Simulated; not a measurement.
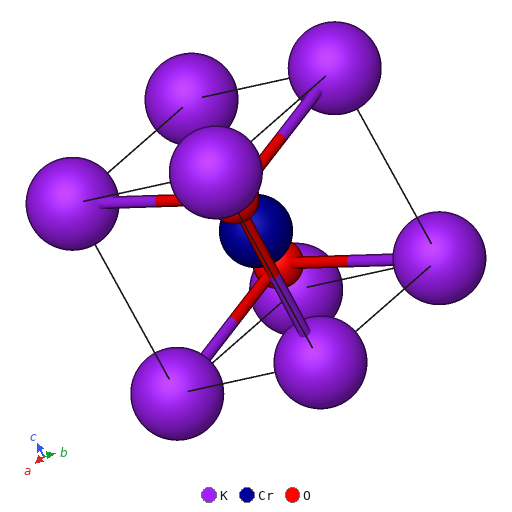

System: KCrO₂, space group R-3m (No. 166). The picture shows the cell.

The given structure:
```
CELL_PARAMETERS angstrom
1.52212 0.87880 5.96407
-1.52212 0.87880 5.96407
0.00000 -1.75760 5.96407
ATOMIC_POSITIONS crystal
K 0.00000 0.00000 0.00000
Cr 0.50000 0.50000 0.50000
O 0.22410 0.22410 0.22410
O 0.77590 0.77590 0.77590
```

One of the inputs:
```
crystal:
  lattice:
    - [1.5221223436, 0.8787977448, 5.96407]
    - [-1.5221223436, 0.8787977448, 5.96407]
    - [0.0, -1.7575954897, 5.96407]
  atoms:
    - { symbol: K, position: [0.0, 0.0, 0.0] }
    - { symbol: Cr, position: [0.5, 0.5, 0.5], spin: 3.0 }
    - { symbol: O, position: [0.2241, 0.2241, 0.2241] }
    - { symbol: O, position: [0.7759, 0.7759, 0.7759] }
basis:
  ecutwfc: 420
kpoints:
  mp_grid: { grid: [12, 12, 12] }
hamiltonian:
  xc: pbe
scf:
  occupations: { method: gaussian, width: 0.02 }
output:
  forces: true
  stress: true
  eigenvalues: true
  populations: true
magnetization:
  spin_polarized: true
relax:
  adjacent_minimum: "off"
  f_tol: 0.01
  max_steps: 60
  cell: { stress_tol: 0.05 }
```

Run as:
```bash
dft run input.yaml --threads 1 --pin off --max-ram 2560MiB --backend cpu --events-out ev --progress --plain --runs-dir out
```

How it was computed, with an electronic-structure code: several magnetic starts of one crystal ranked with cell and atoms relaxed in each order, signs over the magnetic atoms (u up, d down); plane-wave DFT of a periodic cell. Level: PBE.

cell charge 0 e; exact exchange fraction 0; potentials PAW default; wave cutoff 420 eV; k mesh 12x12x12; k shift none; occupation rule Gaussian; occupation width 0.02 eV.

What does the calculation give for the energy above the lowest of each magnetic start? The cases: non-magnetic; ferromagnetic.

Among these starts the lowest is ferromagnetic; non-magnetic is 329.1 meV/atom higher.

```json
{"magnetic start": "non-magnetic", "energy above the lowest (meV/atom)": "329.1", "largest site moment (μB)": "0.000", "final order": "non-magnetic"}
{"magnetic start": "ferromagnetic", "energy above the lowest (meV/atom)": "0.0", "largest site moment (μB)": "2.464", "final order": "ferromagnetic"}
```

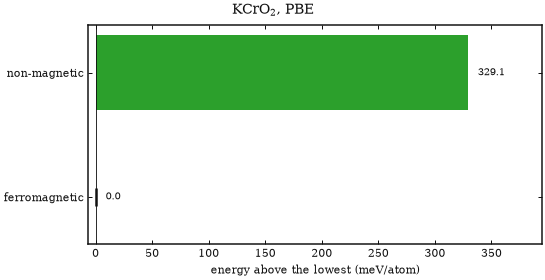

Of two timed runs behind this (PBE cell relaxation; inputs of 4 atoms), the shorter took 79 s of wall time and the longer 3 min, on one thread of Arm Neoverse V2. The hosts were shared, so the times are rough. The program was a development build.
